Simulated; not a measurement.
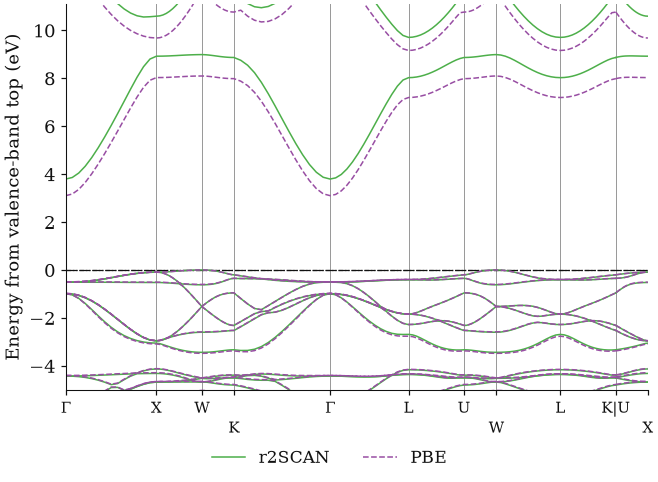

Band structures of fluorite-type CdF2, space group Fm-3m (No. 225), 3 atoms in the primitive cell (cubic a = 5.388 Å), by two methods on the same cell. Each is counted from its own valence-band top.

Q: What changes from one method to the other?

A: r2SCAN gives a gap of 3.79 eV along the path and PBE gives a gap of 3.10 eV along the path. Over the top 3 filled bands the two differ by 0.01 eV on average.

Settings. r2SCAN: built-in PAW, no spin polarisation, no spin-orbit coupling, 9×9×9 k mesh, 500 eV cutoff, Fermi-Dirac smearing of 0.05 eV. PBE: built-in PAW, no spin polarisation, no spin-orbit coupling, 7×7×7 k mesh, 420 eV cutoff, Fermi-Dirac smearing of 0.05 eV.

The cell is at 5 GPa in PBE and 0 GPa in r2SCAN. LDA, GGA and most meta-GGA functionals understate gaps. r2SCAN: the PAW data sets were made with another functional.

Timing: of two timed runs behind this (inputs of 3 atoms), the shorter needed 2 s of wall time and the longer 2.1 s, on 2 threads of AMD EPYC 9R45 (Zen 5) or Intel Xeon Platinum 8375C (Ice Lake). The hosts were shared, so the times are rough. The program was a development build.
